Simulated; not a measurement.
Given this structure:

```yaml
crystal:
  lattice:
    - [4.92842, 0.00000, 0.00000]
    - [0.00000, 4.92842, 0.00000]
    - [0.00000, 0.00000, 5.98538]
  atoms:
    - { symbol: Mg, position: [0.50000, 0.50000, 0.50000] }
    - { symbol: Cd, position: [0.00000, 0.00000, 0.00000] }
    - { symbol: Te, position: [0.00000, 0.50000, 0.25807] }
    - { symbol: Te, position: [0.50000, 0.00000, 0.74193] }
```

Q: Characterise the structure given above.

A: The material is MgCdTe2. It is primitive tetragonal, space group P-4m2 (No. 115). In the cell are 1 Mg, 1 Cd, 2 Te, which makes 1 formula unit. The polyhedra are CdTe4 tetrahedra and MgTe4 tetrahedra; they share corners. Mg bonds to four Te in a distorted tetrahedral arrangement at 2.86 Å. Each Cd atom is coordinated by four Te in a distorted tetrahedral arrangement at 2.91 Å. The Te atoms are each bonded to two Mg and two Cd in a distorted tetrahedral arrangement (2.86 Å to Mg, 2.91 Å to Cd). The bonds build a three-dimensional framework.

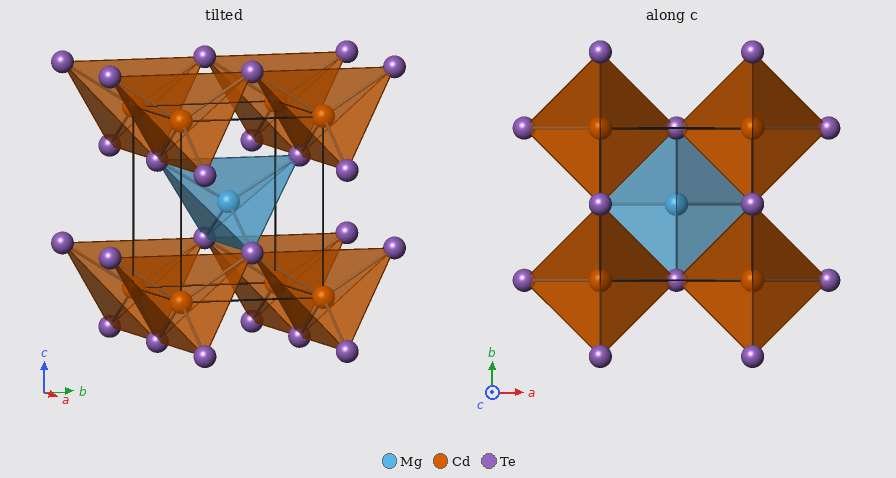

This polyhedral model is shown slightly off an axis and along the c axis. The lines enclose the conventional unit cell; boundary atoms appear with their images. Some neighbours outside the box are added. Colours: magnesium blue, cadmium orange, tellurium purple.

The initial geometry was a structure listed in the Materials Project. Later steps of the study changed the cell or its atoms. It went into a calculation with the program.

Timing: the run behind this (4 atoms in its input, 3 SCF iterations) took 57 s of wall time on one thread of Arm Neoverse V2, with a peak memory of 0.48 GiB. Launch command: `dft run input.yaml --threads 1 --pin off --max-ram 2560MiB --backend cpu --events-out ev --progress --plain --runs-dir out`. The host was shared, and the program was a development build.
